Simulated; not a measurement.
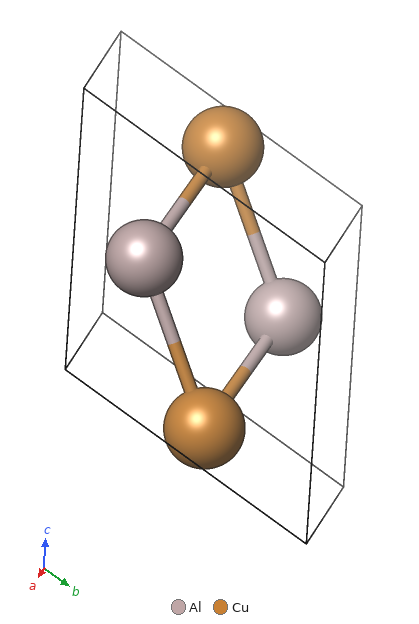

View from a general direction, drawn as a ball-and-stick model. The edges of the simulation cell are marked.

The program read this input:
```yaml
crystal:
  lattice:
    - [-2.0273575169, 2.0273575169, 2.8669875134]
    - [2.0273575169, -2.0273575169, 2.8669875134]
    - [2.0273575169, 2.0273575169, -2.8669875134]
  atoms:
    - { symbol: Al, position: [0.75, 0.25, 0.5] }
    - { symbol: Al, position: [0.25, 0.75, 0.5] }
    - { symbol: Cu, position: [0.5, 0.5, 0.0] }
basis:
  ecutwfc: 500
kpoints:
  mp_grid: { grid: [16, 16, 16] }
hamiltonian:
  xc: r2scan
scf:
  occupations: { method: gaussian, width: 0.15 }
output:
  forces: true
  stress: true
  eigenvalues: true
  write_density: true
  write_potential: true
  elf: true
  volumetric_format: npy
```
Run as:
```sh
dft run input.yaml --threads 1 --pin off --max-ram 2560MiB --backend cpu --events-out ev --progress --plain --runs-dir out
```

Electronic-structure method: unnamed code, DFT r2SCAN, scalar-relativistic, plane waves, PAW. Parameters: E_cut = 500 eV, k-mesh 16×16×16, Gaussian smearing of 0.15 eV, no spin polarisation.

Classify it as metallic or gapped, with the value.

Answer. No gap: in this calculation bands cross the Fermi level.

Give the pressure and its sign.

Answer. The computed pressure is 0.0 GPa, close to zero.

The initial geometry was a structure listed in the Materials Project. Earlier steps of the study, as a rule a relaxation of our own, may have changed the cell and positions, so they can lie some per cent off the listed ones. An electronic-structure calculation with the program was run on it.

Time and hardware: a run of the r2SCAN single point behind this (3 atoms in its input) needed 30 s on one thread of Intel Xeon at 2.7 GHz, with a peak memory of 0.69 GiB. The host was shared with other jobs. The program was a development build.
